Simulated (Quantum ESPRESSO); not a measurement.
**Run report: InF3, band-structure run (part 2 of 2)**

The same run, continued: InF3 (R-3c, 8 atoms in the cell); Kohn-Sham DFT of a periodic cell, r2SCAN, SG15 PBE 1.2, no spin polarisation (Quantum ESPRESSO 7.5); cutoff 1197.3 eV, 4×4×4 k-mesh, fermi-dirac of 0.05 eV. The structure derives from a Materials Project entry.

Geometry of the input (Å; fractional positions):
```
2.6021  1.5023  4.9075
-2.6021  1.5023  4.9075
0.0000  -3.0047  4.9075
In 0.5000  0.5000  0.5000
In 0.0000  0.0000  0.0000
F  0.6043  0.8957  0.2500
F  0.1043  0.7500  0.3957
F  0.7500  0.3957  0.1043
F  0.3957  0.1043  0.7500
F  0.2500  0.6043  0.8957
F  0.8957  0.2500  0.6043
```

The program's output, continued
```
   -19.7497 -19.7497 -19.5660 -19.5660 -19.5442 -19.5442  -8.7062  -8.7062
    -8.7009  -8.7009  -8.6252  -8.6252  -8.6142  -8.6142  -8.6064  -8.6064
    -2.7069  -2.7069  -0.5128  -0.5128  -0.1279  -0.1279   0.3627   0.3627
     0.8157   0.8157   1.0192   1.0192   1.0891   1.0891   1.2723   1.2723
     1.4012   1.4012   8.8045   8.8045  13.6440  13.6440  14.5896  14.5896
    15.5413  15.5413  17.7037  17.7037  18.5917

          k = 0.4067-0.4696-0.0719 ( 10831 PWs)   bands (ev):

   -19.8150 -19.6871 -19.5957 -19.5582 -19.5384 -19.5213  -9.0890  -8.8704
    -8.6871  -8.6361  -8.6231  -8.6075  -8.5924  -8.5904  -8.5514  -8.2631
    -2.6759  -2.1734  -0.9421  -0.7165  -0.4302   0.0666   0.2048   0.2539
     0.6650   0.8411   0.9478   1.1195   1.2128   1.2719   1.2874   1.3389
     1.3889   1.4585   8.5312   9.6702  12.8927  13.3331  13.6894  15.5654
    16.1451  16.4292  16.9417  18.1551  18.2649

          k = 0.4067 0.2348-0.2875 ( 10840 PWs)   bands (ev):

   -19.8351 -19.6817 -19.5985 -19.5693 -19.5224 -19.5044  -9.2378  -8.9552
    -8.7197  -8.6409  -8.6234  -8.6001  -8.5806  -8.5644  -8.5282  -8.0611
    -2.4836  -1.2878  -1.2475  -1.2444  -0.9738   0.0948   0.2524   0.2673
     0.4691   0.8554   1.1234   1.1382   1.1534   1.2453   1.2785   1.3462
     1.4595   1.5412   8.6896  10.2648  12.1779  13.1257  13.3741  15.9909
    16.7766  16.8692  16.9503  17.0451  19.0086

          k = 0.2034 0.1174 0.0719 ( 10818 PWs)   bands (ev):

   -19.9582 -19.6094 -19.5995 -19.5495 -19.5139 -19.4780  -9.0880  -9.0863
    -8.6891  -8.6864  -8.6646  -8.5584  -8.5563  -8.5555  -8.2679  -8.2615
    -3.3194  -1.9119  -1.1095  -0.9872   0.0509   0.3049   0.4620   0.5281
     0.6690   0.6743   0.9761   1.0759   1.2230   1.2412   1.2972   1.3061
     1.4113   1.4703   7.0389  10.6232  13.5578  13.6953  14.2780  15.1478
    15.5351  16.0283  16.8391  17.5411  17.5933

          k = 0.2034-0.1174 0.1438 ( 10823 PWs)   bands (ev):

   -19.9471 -19.6131 -19.5863 -19.5862 -19.5003 -19.4753  -9.2369  -8.9037
    -8.7147  -8.6627  -8.6543  -8.5765  -8.5680  -8.5323  -8.5220  -8.0608
    -3.2036  -1.3975  -1.3727  -1.2172  -0.0425   0.3053   0.3308   0.3907
     0.6338   0.7555   0.9350   1.1434   1.1475   1.2907   1.2966   1.3877
     1.3943   1.4811   7.2634  10.7372  13.1441  13.3764  14.2021  15.3796
    16.2908  16.4956  16.6235  16.7088  18.0420

          k = 0.2034 0.5871-0.0719 ( 10831 PWs)   bands (ev):

   -19.8150 -19.6871 -19.5957 -19.5582 -19.5384 -19.5213  -9.0890  -8.8704
    -8.6871  -8.6361  -8.6231  -8.6075  -8.5924  -8.5904  -8.5514  -8.2631
    -2.6759  -2.1734  -0.9421  -0.7165  -0.4302   0.0666   0.2048   0.2539
     0.6650   0.8411   0.9478   1.1195   1.2128   1.2719   1.2874   1.3389
     1.3889   1.4585   8.5312   9.6702  12.8927  13.3331  13.6894  15.5654
    16.1451  16.4292  16.9417  18.1551  18.2649

          k = 0.2034 0.3522 0.0000 ( 10813 PWs)   bands (ev):

   -19.8410 -19.6487 -19.6024 -19.5642 -19.5518 -19.5078  -9.0809  -8.7057
    -8.7010  -8.6748  -8.6482  -8.6176  -8.6138  -8.5721  -8.5649  -8.3141
    -2.9506  -2.0586  -1.2390  -0.4949  -0.2829   0.1601   0.2959   0.3643
     0.7004   0.8932   0.9494   1.0094   1.1345   1.1642   1.3482   1.3485
     1.3801   1.4929   8.1244   9.8082  12.7864  13.8085  14.4252  15.0676
    15.0931  16.8543  17.0545  17.8990  17.9313

          k = 0.0000 0.2348 0.1438 ( 10823 PWs)   bands (ev):

   -19.9471 -19.6131 -19.5863 -19.5862 -19.5003 -19.4753  -9.2369  -8.9037
    -8.7147  -8.6627  -8.6543  -8.5765  -8.5680  -8.5323  -8.5220  -8.0608
    -3.2036  -1.3975  -1.3727  -1.2172  -0.0425   0.3053   0.3308   0.3907
     0.6338   0.7555   0.9350   1.1434   1.1475   1.2907   1.2966   1.3877
     1.3943   1.4811   7.2634  10.7372  13.1441  13.3764  14.2021  15.3796
    16.2908  16.4956  16.6235  16.7088  18.0420

          k =-0.0000 0.0000 0.2157 ( 10819 PWs)   bands (ev):

   -19.9749 -19.6132 -19.5904 -19.5904 -19.4698 -19.4697  -9.0895  -9.0895
    -8.6878  -8.6878  -8.6667  -8.5596  -8.5575  -8.5575  -8.2656  -8.2656
    -3.2474  -1.6294  -1.1478  -1.1478   0.2366   0.3766   0.4163   0.4288
     0.4288   0.7151   0.7151   0.9236   1.2999   1.2999   1.3442   1.3442
     1.4788   1.4788   6.9452  10.4786  13.7166  14.4608  14.4608  14.7219
    15.8130  15.8130  16.8807  17.5416  18.1778

          k = 0.0000 0.7045 0.0000 ( 10832 PWs)   bands (ev):

   -19.8664 -19.6797 -19.5764 -19.5682 -19.5172 -19.5077  -9.0858  -8.7091
    -8.7022  -8.6722  -8.6525  -8.6212  -8.6167  -8.5724  -8.5657  -8.3056
    -2.8600  -2.0132  -1.1936  -0.4705  -0.1807   0.1138   0.3266   0.3463
     0.7257   0.7562   0.8128   1.0076   1.0378   1.2444   1.3049   1.3505
     1.3849   1.4246   8.0381   9.8162  12.9849  13.9790  14.2880  15.1125
    15.6125  16.6310  17.1247  17.8998  18.0553

          k = 0.0000 0.4696 0.0719 ( 10832 PWs)   bands (ev):

   -19.8097 -19.6976 -19.5883 -19.5673 -19.5343 -19.5183  -9.0898  -8.8714
    -8.6909  -8.6354  -8.6211  -8.6048  -8.5909  -8.5863  -8.5548  -8.2646
    -2.7106  -2.1342  -0.9414  -0.6431  -0.6028   0.1796   0.2115   0.3962
     0.5539   0.8260   1.0071   1.0744   1.2281   1.2496   1.2945   1.3165
     1.3656   1.4355   8.5822   9.6410  12.7155  13.4895  13.7619  15.9517
    15.9539  16.0851  16.7033  17.8215  18.8092

          k = 0.6101-0.1174-0.0719 ( 10831 PWs)   bands (ev):

   -19.8150 -19.6871 -19.5957 -19.5582 -19.5384 -19.5213  -9.0890  -8.8704
    -8.6871  -8.6361  -8.6231  -8.6075  -8.5924  -8.5904  -8.5514  -8.2631
    -2.6759  -2.1734  -0.9421  -0.7165  -0.4302   0.0666   0.2048   0.2539
     0.6650   0.8411   0.9478   1.1195   1.2128   1.2719   1.2874   1.3389
     1.3889   1.4585   8.5312   9.6702  12.8927  13.3331  13.6894  15.5654
    16.1451  16.4292  16.9417  18.1551  18.2649

          k = 0.6101-0.3522-0.0000 ( 10832 PWs)   bands (ev):

   -19.8664 -19.6797 -19.5764 -19.5682 -19.5172 -19.5077  -9.0858  -8.7091
    -8.7022  -8.6722  -8.6525  -8.6212  -8.6167  -8.5724  -8.5657  -8.3056
    -2.8600  -2.0132  -1.1936  -0.4705  -0.1807   0.1138   0.3266   0.3463
     0.7257   0.7562   0.8128   1.0076   1.0378   1.2444   1.3049   1.3505
     1.3849   1.4246   8.0381   9.8162  12.9849  13.9790  14.2880  15.1125
    15.6125  16.6310  17.1247  17.8998  18.0553

          k = 0.6101 0.3522-0.2157 ( 10837 PWs)   bands (ev):

   -19.8363 -19.7211 -19.5743 -19.5493 -19.5254 -19.5090  -9.0925  -8.8730
    -8.6898  -8.6362  -8.6244  -8.6094  -8.5939  -8.5867  -8.5539  -8.2622
    -2.5970  -2.0200  -0.9983  -0.6857  -0.5535   0.1877   0.3175   0.4140
     0.4346   0.7794   0.8504   1.0242   1.1953   1.2593   1.2763   1.3638
     1.3668   1.4095   8.4766   9.5911  13.0288  13.6820  13.7458  15.7399
    16.2095  16.4727  16.8022  17.7135  18.6037

          k = 0.6101 0.1174-0.1438 ( 10816 PWs)   bands (ev):

   -19.7532 -19.7532 -19.5771 -19.5771 -19.5274 -19.5274  -9.0466  -9.0466
    -8.6712  -8.6712  -8.6086  -8.6086  -8.5638  -8.5638  -8.3752  -8.3752
    -2.2075  -2.2075  -1.1361  -1.1360  -0.0452  -0.0452   0.1416   0.1416
     0.7994   0.7994   0.9376   0.9376   1.2270   1.2270   1.3521   1.3521
     1.4453   1.4453   9.2746   9.2746  12.6399  12.6399  14.6994  14.6994
    16.9028  16.9028  17.2595  17.2595  18.5539

          k = 0.4067 0.0000 0.0000 ( 10813 PWs)   bands (ev):

   -19.8410 -19.6487 -19.6024 -19.5642 -19.5518 -19.5078  -9.0809  -8.7057
    -8.7010  -8.6748  -8.6482  -8.6176  -8.6138  -8.5721  -8.5649  -8.3141
    -2.9506  -2.0586  -1.2390  -0.4949  -0.2829   0.1601   0.2959   0.3643
     0.7004   0.8932   0.9494   1.0094   1.1345   1.1642   1.3482   1.3485
     1.3801   1.4929   8.1244   9.8082  12.7864  13.8085  14.4252  15.0676
    15.0931  16.8543  17.0545  17.8990  17.9313

          k = 0.4067-0.2348 0.0719 ( 10832 PWs)   bands (ev):

   -19.8097 -19.6976 -19.5883 -19.5673 -19.5343 -19.5183  -9.0898  -8.8714
    -8.6909  -8.6354  -8.6211  -8.6048  -8.5909  -8.5863  -8.5548  -8.2646
    -2.7106  -2.1342  -0.9414  -0.6431  -0.6028   0.1796   0.2115   0.3962
     0.5539   0.8260   1.0071   1.0744   1.2281   1.2496   1.2945   1.3165
     1.3656   1.4355   8.5822   9.6410  12.7155  13.4895  13.7619  15.9517
    15.9539  16.0851  16.7033  17.8215  18.8093

          k = 0.4067 0.4696-0.1438 ( 10816 PWs)   bands (ev):

   -19.7532 -19.7532 -19.5771 -19.5771 -19.5274 -19.5274  -9.0466  -9.0466
    -8.6712  -8.6712  -8.6086  -8.6086  -8.5638  -8.5638  -8.3752  -8.3752
    -2.2075  -2.2075  -1.1361  -1.1361  -0.0452  -0.0452   0.1416   0.1416
     0.7994   0.7994   0.9376   0.9376   1.2270   1.2270   1.3521   1.3521
     1.4453   1.4453   9.2746   9.2746  12.6399  12.6399  14.6994  14.6994
    16.9028  16.9028  17.2595  17.2595  18.5539

          k = 0.4067 0.2348-0.0719 ( 10832 PWs)   bands (ev):

   -19.8097 -19.6976 -19.5883 -19.5673 -19.5343 -19.5183  -9.0898  -8.8714
    -8.6909  -8.6354  -8.6211  -8.6048  -8.5909  -8.5863  -8.5548  -8.2646
    -2.7106  -2.1342  -0.9414  -0.6431  -0.6028   0.1796   0.2115   0.3962
     0.5539   0.8260   1.0071   1.0744   1.2281   1.2496   1.2945   1.3165
     1.3656   1.4355   8.5822   9.6410  12.7155  13.4895  13.7619  15.9517
    15.9539  16.0851  16.7033  17.8215  18.8092

          k =-0.4067-0.2348-0.1438 ( 10844 PWs)   bands (ev):

   -19.7497 -19.7497 -19.5660 -19.5660 -19.5442 -19.5442  -8.7062  -8.7062
    -8.7009  -8.7009  -8.6252  -8.6252  -8.6142  -8.6142  -8.6064  -8.6064
    -2.7069  -2.7069  -0.5128  -0.5128  -0.1279  -0.1279   0.3627   0.3627
     0.8157   0.8157   1.0192   1.0192   1.0891   1.0891   1.2723   1.2723
     1.4012   1.4012   8.8045   8.8045  13.6440  13.6440  14.5896  14.5896
    15.5413  15.5413  17.7037  17.7037  18.5917

          k =-0.4067-0.4696-0.0719 ( 10831 PWs)   bands (ev):

   -19.8150 -19.6871 -19.5957 -19.5582 -19.5384 -19.5213  -9.0890  -8.8704
    -8.6871  -8.6361  -8.6231  -8.6075  -8.5924  -8.5904  -8.5514  -8.2631
    -2.6759  -2.1734  -0.9421  -0.7165  -0.4302   0.0666   0.2048   0.2539
     0.6650   0.8411   0.9478   1.1195   1.2128   1.2719   1.2874   1.3389
     1.3889   1.4585   8.5312   9.6702  12.8927  13.3331  13.6894  15.5654
    16.1451  16.4292  16.9417  18.1551  18.2649

          k =-0.4067 0.2348-0.2875 ( 10840 PWs)   bands (ev):

   -19.8351 -19.6817 -19.5985 -19.5693 -19.5224 -19.5044  -9.2378  -8.9552
    -8.7197  -8.6409  -8.6234  -8.6001  -8.5806  -8.5644  -8.5282  -8.0611
    -2.4836  -1.2878  -1.2475  -1.2444  -0.9738   0.0948   0.2524   0.2673
     0.4691   0.8554   1.1234   1.1382   1.1534   1.2453   1.2785   1.3462
     1.4594   1.5412   8.6896  10.2648  12.1779  13.1257  13.3741  15.9909
    16.7766  16.8692  16.9503  17.0450  19.0087

          k =-0.6101-0.1174-0.0719 ( 10831 PWs)   bands (ev):

   -19.8150 -19.6871 -19.5957 -19.5582 -19.5384 -19.5213  -9.0890  -8.8704
    -8.6871  -8.6361  -8.6231  -8.6075  -8.5924  -8.5904  -8.5514  -8.2631
    -2.6759  -2.1734  -0.9421  -0.7165  -0.4302   0.0666   0.2048   0.2539
     0.6650   0.8411   0.9478   1.1195   1.2128   1.2719   1.2874   1.3389
     1.3889   1.4585   8.5312   9.6702  12.8927  13.3331  13.6894  15.5654
    16.1451  16.4292  16.9417  18.1551  18.2649

          k =-0.6101-0.3522-0.0000 ( 10832 PWs)   bands (ev):

   -19.8664 -19.6797 -19.5764 -19.5682 -19.5172 -19.5077  -9.0858  -8.7091
    -8.7022  -8.6722  -8.6525  -8.6212  -8.6167  -8.5724  -8.5657  -8.3056
    -2.8600  -2.0132  -1.1936  -0.4705  -0.1807   0.1138   0.3266   0.3463
     0.7257   0.7562   0.8128   1.0076   1.0378   1.2444   1.3049   1.3505
     1.3849   1.4246   8.0381   9.8162  12.9849  13.9790  14.2880  15.1125
    15.6125  16.6310  17.1247  17.8998  18.0553

          k =-0.6101 0.3522-0.2157 ( 10837 PWs)   bands (ev):

   -19.8363 -19.7211 -19.5743 -19.5493 -19.5254 -19.5090  -9.0925  -8.8730
    -8.6898  -8.6362  -8.6244  -8.6094  -8.5939  -8.5867  -8.5539  -8.2622
    -2.5970  -2.0200  -0.9983  -0.6857  -0.5535   0.1877   0.3175   0.4140
     0.4346   0.7794   0.8504   1.0242   1.1953   1.2593   1.2763   1.3638
     1.3668   1.4095   8.4766   9.5911  13.0288  13.6820  13.7458  15.7399
    16.2095  16.4727  16.8022  17.7135  18.6037

          k =-0.6101 0.1174-0.1438 ( 10816 PWs)   bands (ev):

   -19.7532 -19.7532 -19.5771 -19.5771 -19.5274 -19.5274  -9.0466  -9.0466
    -8.6712  -8.6712  -8.6086  -8.6086  -8.5638  -8.5638  -8.3752  -8.3752
    -2.2075  -2.2075  -1.1361  -1.1360  -0.0452  -0.0452   0.1416   0.1416
     0.7994   0.7994   0.9376   0.9376   1.2270   1.2270   1.3521   1.3521
     1.4453   1.4453   9.2746   9.2746  12.6399  12.6399  14.6994  14.6994
    16.9028  16.9028  17.2595  17.2595  18.5539

          k = 0.0000-0.4696-0.2875 ( 10840 PWs)   bands (ev):

   -19.8351 -19.6817 -19.5985 -19.5693 -19.5224 -19.5044  -9.2378  -8.9552
    -8.7197  -8.6409  -8.6234  -8.6001  -8.5806  -8.5644  -8.5282  -8.0611
    -2.4836  -1.2878  -1.2475  -1.2444  -0.9738   0.0948   0.2524   0.2673
     0.4691   0.8554   1.1234   1.1382   1.1534   1.2453   1.2785   1.3462
     1.4594   1.5412   8.6896  10.2648  12.1779  13.1257  13.3741  15.9909
    16.7766  16.8692  16.9503  17.0450  19.0086

          k =-0.0000-0.7045-0.2157 ( 10837 PWs)   bands (ev):

   -19.8363 -19.7211 -19.5743 -19.5493 -19.5254 -19.5090  -9.0925  -8.8730
    -8.6898  -8.6362  -8.6244  -8.6094  -8.5939  -8.5867  -8.5539  -8.2622
    -2.5970  -2.0200  -0.9983  -0.6856  -0.5535   0.1877   0.3175   0.4140
     0.4346   0.7794   0.8504   1.0242   1.1953   1.2593   1.2763   1.3638
     1.3668   1.4095   8.4766   9.5911  13.0288  13.6820  13.7458  15.7399
    16.2095  16.4727  16.8022  17.7135  18.6037

          k = 0.0000 0.0000-0.4313 ( 10828 PWs)   bands (ev):

   -19.7978 -19.7978 -19.5309 -19.5309 -19.5309 -19.5309  -8.7073  -8.7073
    -8.7073  -8.7073  -8.6199  -8.6199  -8.6199  -8.6199  -8.6121  -8.6121
    -2.5088  -2.5088  -0.3286  -0.3286  -0.3286  -0.3286   0.4662   0.4662
     0.4867   0.4867   0.9699   0.9699   0.9699   0.9699   1.4106   1.4106
     1.4106   1.4106   8.6322   8.6322  14.2778  14.2778  15.1111  15.1111
    15.1111  15.1111  17.7297  17.7297  19.1000

     the Fermi energy is     4.5452 ev

!    total energy              =    -494.88668649 Ry
     estimated scf accuracy    <          9.5E-10 Ry
     smearing contrib. (-TS)   =      -0.00000000 Ry
     internal energy E=F+TS    =    -494.88668649 Ry

     The total energy is F=E-TS. E is the sum of the following terms:
     one-electron contribution =    -224.36227872 Ry
     hartree contribution      =     153.94749201 Ry
     xc contribution           =     -82.48313717 Ry
     ewald contribution        =    -341.98876260 Ry

     convergence has been achieved in  11 iterations

     Forces acting on atoms (cartesian axes, Ry/au):

     atom    1 type  1   force =    -0.00000479    0.00000443   -0.00000290
     atom    2 type  1   force =     0.00000146    0.00000132    0.00000503
     atom    3 type  2   force =     0.00312637   -0.00000113   -0.00000042
     atom    4 type  2   force =     0.00156372    0.00270694   -0.00000028
     atom    5 type  2   force =     0.00156267   -0.00270725   -0.00000043
     atom    6 type  2   force =    -0.00312495   -0.00000117   -0.00000057
     atom    7 type  2   force =    -0.00156187    0.00270465   -0.00000020
     atom    8 type  2   force =    -0.00156261   -0.00270779   -0.00000023

     Total force =     0.007656     Total SCF correction =     0.000037

     Computing stress (Cartesian axis) and pressure

          total   stress  (Ry/bohr**3)                   (kbar)     P=      -13.39
  -0.00008454   0.00000000   0.00000000          -12.44        0.00        0.00
   0.00000000  -0.00008454   0.00000000            0.00      -12.44        0.00
   0.00000000   0.00000000  -0.00010395            0.00        0.00      -15.29

=------------------------------------------------------------------------------=
   JOB DONE.
=------------------------------------------------------------------------------=
```

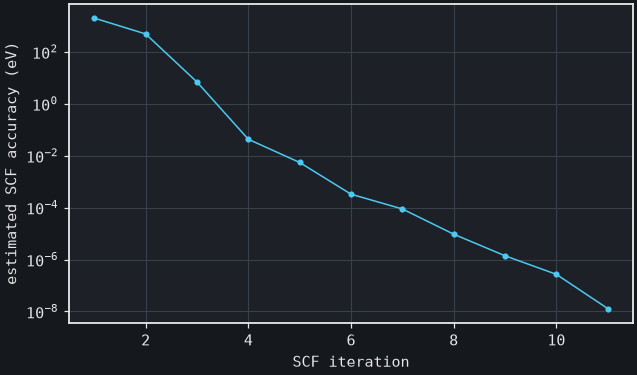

Figure 1. Convergence of the self-consistent field: estimated SCF accuracy against the iteration. The field takes 11 iterations in all.

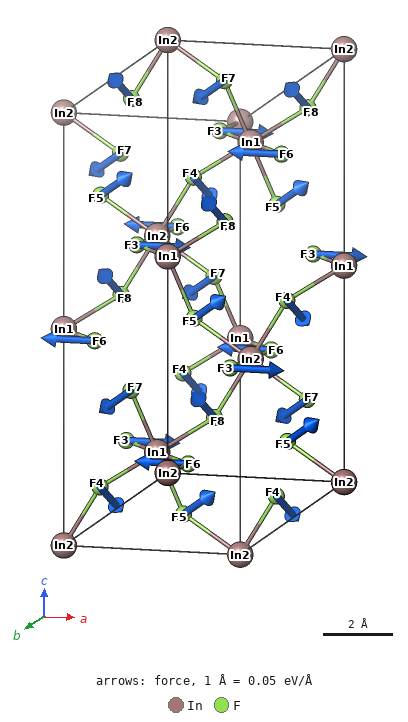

Figure 2. Forces on the atoms as blue arrows (ball-and-stick view of the cell 3 times as large as that of the calculation, set on its symmetry axes, seen at an oblique angle; atoms are numbered from 1 in the order of the input). The largest act on all 6 F atoms (0.08 eV/Å). The geometry is not a stationary point of this energy.

Summary

```json
{"quantity": "outcome", "value": "converged"}
{"quantity": "space group (tolerance 0.01 Å)", "value": "R-3c (167)"}
{"quantity": "electrons treated", "value": "68"}
{"quantity": "free energy", "value": "−6733.2764 eV"}
{"quantity": "Fermi energy of the self-consistent step", "value": "4.545 eV"}
{"quantity": "gap on the k-point mesh", "value": "4.64 eV"}
{"quantity": "gap on the band path", "value": "4.64 eV"}
{"quantity": "pressure", "value": "−1.34 GPa"}
{"quantity": "largest force (length of the vector)", "value": "0.080 eV/Å"}
{"quantity": "wall time", "value": "37 min (CPU time 74 min)"}
{"quantity": "peak memory", "value": "0.74 GiB"}
```

Remarks

Further notes kept with the run: potentials made for another functional. Points of doubt noted for this run: potentials made for another functional.

Hardware: 2 MPI ranks of AMD EPYC 7R43 (Zen 3). The host was shared with other jobs.
